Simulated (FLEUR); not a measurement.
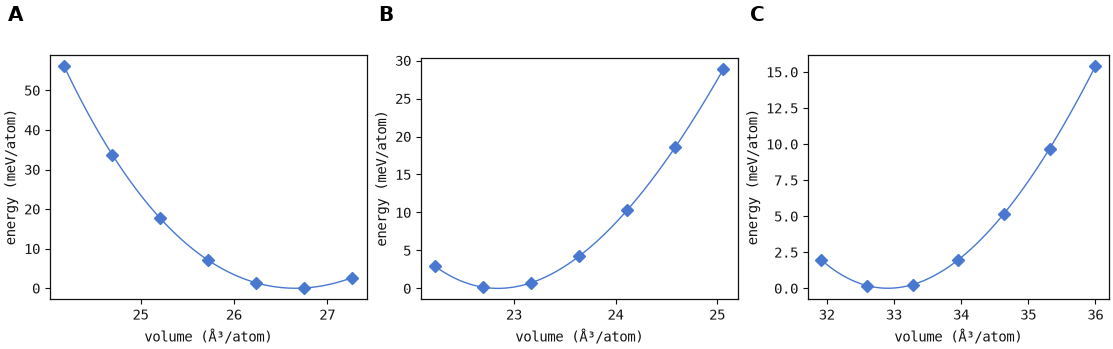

Each panel shows the energy against volume for one of these solids: AgBr, Fm-3m (No. 225); K₂S, Fm-3m (No. 225); SnSe₂, P-3m1 (No. 164).

Calculation (FLEUR MaX-R8.1 (later development tree)): all-electron LAPW DFT, no spin polarisation; energies at scaled volumes of the given cell, shape and fractions fixed, counted from the fit's minimum, third-order Birch-Murnaghan fit. Level: PBEsol.

Which panel belongs to which solid?

Answer. A is SnSe₂ (energy from 0.06 meV/atom to 56.06 meV/atom, V0 26.66 Å³/atom, B0 64.6 GPa); B is AgBr (energy from 0.16 meV/atom to 28.90 meV/atom, V0 22.84 Å³/atom, B0 52.3 GPa); C is K₂S (energy from 0.18 meV/atom to 15.39 meV/atom, V0 32.91 Å³/atom, B0 20 GPa).

For SnSe₂, limits of the calculation: the atomic fractions, and in a volume scan the shape, are frozen while scaling, which makes layered, chain and framework solids too stiff.
